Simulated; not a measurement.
Structure data:

```
Si Mo
1.0
     3.19007    0.00000    0.00000
    -1.59504    4.22346    0.00000
     0.00000    0.00000   25.84090
Si Mo
8 4
Cartesian
  0.0010 3.7145 7.6569
  1.5948 3.0198 9.4576
  1.5950 0.6149 10.4377
  1.5950 4.2160 12.4279
  1.5951 1.8078 13.4130
  0.0001 1.1854 15.4032
  1.5953 3.0040 16.3833
  -0.0010 2.3093 18.1840
  -0.0008 1.2582 8.5575
  -0.0001 2.4171 11.4588
  0.0001 3.6067 14.3821
  1.5958 0.5422 17.2834
```

Question: What would you see if this were drawn?

Answer: Its composition is Si$_{2}$Mo. Content of the cell: 8 Si, 4 Mo (Z = 4).

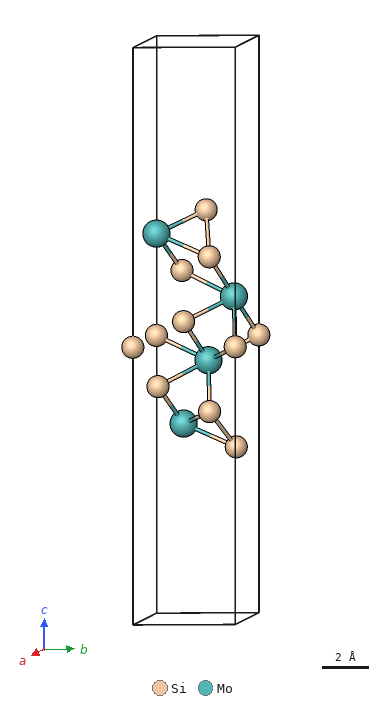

Ball-and-stick drawing of the structure, looking slightly off an axis. The simulation cell is drawn as a box.

Starting structure: a structure based on an entry of the Crystallography Open Database, from which, or from its relaxed cell, a slab was cut. The atoms were relaxed in a fixed cell with the program, DFT PBEsol, scalar-relativistic, plane waves, PAW.

Timing: the PBEsol relaxation behind this (12 atoms in its input) took 20 min of wall time on one thread of Intel Xeon at 2.5 GHz (Skylake/Cascade Lake), with a peak memory of 0.99 GiB. The host was shared, so the time is rough. The program was a development build.
